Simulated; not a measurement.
System: Ti, space group P6/mmm (No. 191).

Structure:
```yaml
crystal:
  lattice:
    - [4.56737, 0.00000, 0.00000]
    - [-2.28369, 3.95546, 0.00000]
    - [0.00000, 0.00000, 2.82624]
  atoms:
    - { symbol: Ti, position: [0.66667, 0.33333, 0.50000] }
    - { symbol: Ti, position: [0.33333, 0.66667, 0.50000] }
    - { symbol: Ti, position: [0.00000, 0.00000, 0.00000] }
```

Calculation: plane-wave DFT, no spin polarisation; energies at scaled volumes of the given cell, shape and fractions fixed, counted from the fit's minimum, third-order Birch-Murnaghan fit. Level: r2SCAN.

- k mesh: 7×7×9
- occupations: Fermi–Dirac
- smearing width: 0.05 eV
- potentials: built-in PAW
- wave cutoff: 500 eV
- density cutoff: 2000 eV

Predict the energy and pressure against volume. The volume takes the values 16.00, 16.34, 16.68, 17.02, 17.36, 17.70, 18.04 Å³/atom.

A third-order Birch–Murnaghan fit gives V0 = 17.01 Å³/atom, B0 = 118 GPa and B′ = 3.6. The energy is 24.23 meV/atom at volume 16.00 Å³/atom and 21.25 meV/atom at 18.04 Å³/atom; the lowest computed point is at volume 17.02 Å³/atom (0.00 meV/atom), and no other minimum shows. The pressure falls from 8.07 GPa at volume 16.00 Å³/atom to −6.29 GPa at 18.04 Å³/atom, and changes sign near 17.01 Å³/atom.

| volume (Å³/atom) | energy (meV/atom) | pressure (GPa) |
| --- | --- | --- |
| 16.00 | 24.23 | 8.07 |
| 16.34 | 10.29 | 5.10 |
| 16.68 | 2.40 | 2.38 |
| 17.02 | 0.00 | −0.09 |
| 17.36 | 2.64 | −2.35 |
| 17.70 | 9.85 | −4.41 |
| 18.04 | 21.25 | −6.29 |

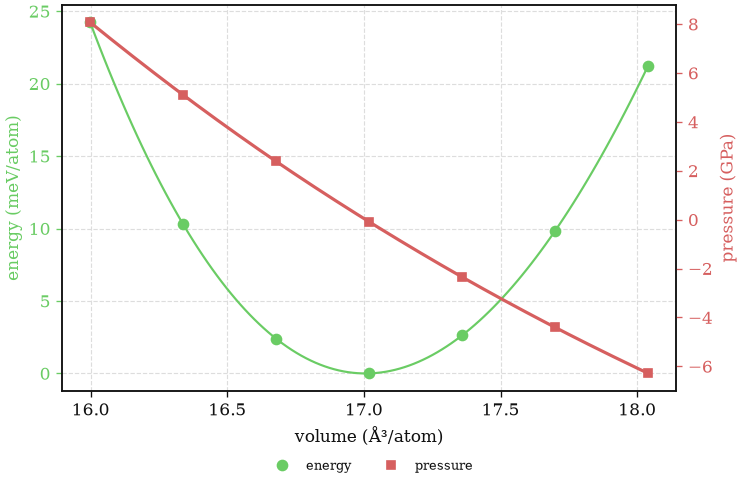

Keep in mind: the atomic fractions, and in a volume scan the shape, are frozen while scaling, which makes layered, chain and framework solids too stiff.

Run time: a run of the r2SCAN equation of state behind this (3 atoms in its input) took 25 s on 2 threads of AMD EPYC 7R13 (Zen 3). The host was shared with other jobs. The program was a development build.
